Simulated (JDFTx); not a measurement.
Run report: Sb, single-point calculation at one volume of an equation of state

Sb (P2₁/m, 2 atoms in the cell), computed with Kohn-Sham DFT of a periodic cell, PBEsol, PseudoDojo-SR-PBEsol-0.4.1-standard, no spin polarisation (JDFTx 1.7.0 (patched build)).

The structure derives from a Materials Project entry. It belongs to a series of runs on one base structure; here: volume scaled by 1.04.

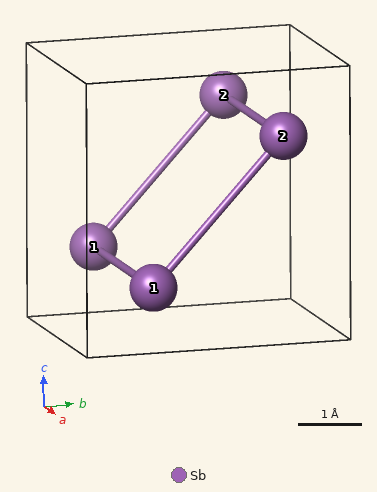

**Figure 1.** The structure (ball-and-stick view of the cell of the calculation, seen slightly off an axis; atoms are numbered from 1 in the order of the input). An atom can appear more than once, as a periodic image. Near neighbours in the periodic cell (some may lie outside the picture): Sb has 6 Sb at 3.08 to 3.19 Å.

Summary

- outcome: converged
- space group (tolerance 0.01 Å): P2₁/m (11)
- electrons treated: 30
- free energy: −4372.1032 eV
- Fermi energy: 9.719 eV
- gap on the k-point mesh: none (metallic)
- pressure: −4.07 GPa
- largest force (length of the vector): 0.037 eV/Å
- hardware: 1 thread of Intel Xeon @ 2.70GHz, 189 GiB of memory available, shared host
- wall time: 5.8 min
- peak memory: 0.6 GiB

The input
```
lattice \
    5.9781314910     0.0000000000    -0.0745064175 \
    0.0000000000     8.3237309813     0.0000000000 \
    0.0000000000     0.0000000000     8.4354168956
coords-type Lattice
ion Sb     0.0113890000     0.2500000000     0.2411660000 1
ion Sb     0.9886110000     0.7500000000     0.7588340000 1

ion-species pseudo/Sb.upf
elec-cutoff 40 320
elec-ex-corr gga-PBEsol
kpoint-folding 9 6 6
elec-smearing Fermi 0.0018374661
elec-n-bands 22
electronic-SCF nIterations 100 energyDiffThreshold 1e-09
electronic-minimize nIterations 30 energyDiffThreshold 1e-7
forces-output-coords Cartesian

dump-name run.$VAR
dump End Ecomponents EigStats BandEigs Kpoints Forces Stress
```

Command:
```bash
jdftx -c 1 -i Sb.in -o Sb.out
```

Output
```
*************** JDFTx 1.7.0 (patched build) ***************

Input parsed successfully to the following command list (including defaults):
[... the input with its defaults ...]

---------- Setting up symmetries ----------

Found 4 point-group symmetries of the bravais lattice
Found 4 space-group symmetries with basis
Applied RMS atom displacement 0 bohrs to make symmetries exact.

---------- Initializing the Grid ----------
R =
[      5.97813            0   -0.0745064  ]
[            0      8.32373            0  ]
[            0            0      8.43542  ]
unit cell volume = 419.749
G =
[    1.05103         -0 0.00928328  ]
[          0   0.754852         -0  ]
[          0          0   0.744858  ]
Minimum fftbox size, Smin = [  52  68  68  ]
Chosen fftbox size, S = [  54  70  70  ]

---------- Initializing tighter grid for wavefunction operations ----------
R =
[      5.97813            0   -0.0745064  ]
[            0      8.32373            0  ]
[            0            0      8.43542  ]
unit cell volume = 419.749
G =
[    1.05103         -0 0.00928328  ]
[          0   0.754852         -0  ]
[          0          0   0.744858  ]
Minimum fftbox size, Smin = [  36  48  52  ]
Chosen fftbox size, S = [  36  48  54  ]

---------- Exchange Correlation functional ----------
Initalized PBEsol GGA exchange.
Initalized PBEsol GGA correlation.

---------- Setting up pseudopotentials ----------
Width of ionic core gaussian charges (only for fluid interactions / plotting) set to 0

Reading pseudopotential file 'pseudo/Sb.upf':
  'Sb' pseudopotential, 'PBESOL' functional
  Generated using ONCVPSP code by D. R. Hamann
  15 valence electrons, 3 orbitals, 6 projectors, 1001 radial grid points, with lMax = 2
    4D    l: 2   occupation: 10.0   eigenvalue: -1.229265
    5S    l: 0   occupation:  2.0   eigenvalue: -0.473197
    5P    l: 1   occupation:  3.0   eigenvalue: -0.178030
  Core radius for overlap checks: 2.05 bohrs.

Initialized 1 species with 2 total atoms.

Folded 1 k-points by 9x6x6 to 324 k-points.

---------- Setting up k-points, bands, fillings ----------
Reduced to 112 k-points under symmetry.
Computing the number of bands and number of electrons
Calculating initial fillings.
nElectrons:  30.000000   nBands: 22   nStates: 112

----- Setting up reduced wavefunction bases (one per k-point) -----
average nbasis = 5072.398 , ideal nbasis = 5071.939

---------- Setting up ewald sum ----------
Optimum gaussian width for ewald sums = 2.661144 bohr.
Real space sum over 1287 unit cells with max indices [  6  5  4  ]
Reciprocal space sum over 1859 terms with max indices [  5  6  6  ]

---------- Allocating electronic variables ----------
Initializing wave functions:  linear combination of atomic orbitals
Note: number of bands (22) exceeds available atomic orbitals (18)
Sb pseudo-atom occupations:   s ( 2 )  p ( 3 )  d ( 10 )
	FillingsUpdate:  mu: +0.368101315  nElectrons: 30.000000
LCAOMinimize: Iter:   0  F: -160.6307658706205075  |grad|_K:  4.820e-05  alpha:  1.000e+00
	FillingsUpdate:  mu: +0.368160469  nElectrons: 30.000000
LCAOMinimize: Iter:   1  F: -160.6308041969740259  |grad|_K:  5.291e-06  alpha:  6.090e-01  linmin:  1.015e-04  cgtest:  1.128e-03
	FillingsUpdate:  mu: +0.368183364  nElectrons: 30.000000
LCAOMinimize: Iter:   2  F: -160.6308048360964449  |grad|_K:  4.822e-07  alpha:  8.424e-01  linmin:  1.012e-04  cgtest: -3.117e-03
	FillingsUpdate:  mu: +0.368184745  nElectrons: 30.000000
LCAOMinimize: Iter:   3  F: -160.6308048412841174  |grad|_K:  2.315e-08  alpha:  8.232e-01  linmin: -1.143e-04  cgtest:  3.053e-03
LCAOMinimize: Converged (|Delta F|<1.000000e-06 for 2 iters).

-------- Electronic minimization -----------
Will mix electronic density at each iteration.
	FillingsUpdate:  mu: +0.368184745  nElectrons: 30.000000
	FillingsUpdate:  mu: +0.357779026  nElectrons: 30.000000
SCF: Cycle:  0   F: -160.671209487754027   dF: -4.040e-02   |Residual|: 2.251e-02   |deigs|: 1.715e-01
	FillingsUpdate:  mu: +0.357284441  nElectrons: 30.000000
SCF: Cycle:  1   F: -160.671763022849092   dF: -5.535e-04   |Residual|: 1.285e-02   |deigs|: 6.154e-03
	FillingsUpdate:  mu: +0.357010374  nElectrons: 30.000000
SCF: Cycle:  2   F: -160.671821307763850   dF: -5.828e-05   |Residual|: 2.774e-03   |deigs|: 2.241e-03
	FillingsUpdate:  mu: +0.357095282  nElectrons: 30.000000
SCF: Cycle:  3   F: -160.671828535019415   dF: -7.227e-06   |Residual|: 7.789e-04   |deigs|: 3.431e-04
	FillingsUpdate:  mu: +0.357133954  nElectrons: 30.000000
SCF: Cycle:  4   F: -160.671829635562261   dF: -1.101e-06   |Residual|: 2.441e-04   |deigs|: 1.084e-04
	FillingsUpdate:  mu: +0.357154348  nElectrons: 30.000000
SCF: Cycle:  5   F: -160.671830211413464   dF: -5.759e-07   |Residual|: 1.083e-04   |deigs|: 1.174e-04
	FillingsUpdate:  mu: +0.357170148  nElectrons: 30.000000
SCF: Cycle:  6   F: -160.671830299371180   dF: -8.796e-08   |Residual|: 2.960e-05   |deigs|: 4.459e-05
	FillingsUpdate:  mu: +0.357169375  nElectrons: 30.000000
SCF: Cycle:  7   F: -160.671830360843217   dF: -6.147e-08   |Residual|: 1.038e-05   |deigs|: 4.499e-05
	FillingsUpdate:  mu: +0.357168915  nElectrons: 30.000000
SCF: Cycle:  8   F: -160.671830374888117   dF: -1.404e-08   |Residual|: 5.238e-06   |deigs|: 1.781e-05
	FillingsUpdate:  mu: +0.357169175  nElectrons: 30.000000
SCF: Cycle:  9   F: -160.671830383548524   dF: -8.660e-09   |Residual|: 1.160e-06   |deigs|: 2.828e-05
	FillingsUpdate:  mu: +0.357169146  nElectrons: 30.000000
SCF: Cycle: 10   F: -160.671830385448828   dF: -1.900e-09   |Residual|: 1.198e-06   |deigs|: 1.176e-05
	FillingsUpdate:  mu: +0.357169126  nElectrons: 30.000000
SCF: Cycle: 11   F: -160.671830386755460   dF: -1.307e-09   |Residual|: 7.383e-07   |deigs|: 1.340e-05
	FillingsUpdate:  mu: +0.357169140  nElectrons: 30.000000
SCF: Cycle: 12   F: -160.671830387054825   dF: -2.994e-10   |Residual|: 4.872e-07   |deigs|: 5.288e-06
	FillingsUpdate:  mu: +0.357169160  nElectrons: 30.000000
SCF: Cycle: 13   F: -160.671830387253095   dF: -1.983e-10   |Residual|: 1.717e-07   |deigs|: 6.301e-06
SCF: Converged (|Delta E|<1.000000e-09 for 2 iters).

Setting wave functions to eigenvectors of Hamiltonian

# Stress tensor in Cartesian coordinates [Eh/a0^3]:
[  0.000123353            0 -2.27823e-06  ]
[            0  0.000147423            0  ]
[ -2.27823e-06            0  0.000143955  ]

# Ionic positions in lattice coordinates:
ion Sb   0.011389000000000   0.250000000000000   0.241166000000000 1
ion Sb   0.988611000000000   0.750000000000000   0.758834000000000 1

# Forces in Cartesian coordinates:
force Sb  -0.000653213774339   0.000000000000000  -0.000293439242256 1
force Sb   0.000653213774339   0.000000000000000   0.000293439242256 1

# Energy components:
   Eewald =     -107.3863571785707620
       EH =       44.2793576415344532
     Eloc =     -141.4105271249640339
      Enl =      -38.3592129326888411
      Exc =      -44.9781225941473437
 Exc_core =       20.8894647634128248
       KE =      106.2940565356056339
-------------------------------------
     Etot =     -160.6713408898180546
       TS =        0.0004894974350434
-------------------------------------
        F =     -160.6718303872530953

IonicMinimize: Iter:   0  F: -160.671830387253095  |grad|_K:  4.134e-04
IonicMinimize: None of the convergence criteria satisfied after 0 iterations.

#--- Lowdin population analysis ---
# oxidation-state Sb +0.032 +0.032

Dumping 'run.eigStats' ...
	eMin: -0.714823 at state 0 ( [ +0.000000 +0.000000 +0.000000 ] spin 0 )
	HOMO: +0.357069 at state 69 ( [ +0.333333 +0.000000 -0.166667 ] spin 0 )
	mu  : +0.357169
	LUMO: +0.357344 at state 101 ( [ +0.444444 +0.333333 +0.166667 ] spin 0 )
	eMax: +0.821491 at state 109 ( [ +0.444444 +0.500000 +0.500000 ] spin 0 )
	HOMO-LUMO gap: +0.000276
	Optical gap  : +0.019666 at state 67 ( [ +0.333333 +0.000000 +0.500000 ] spin 0 )
Done!
```
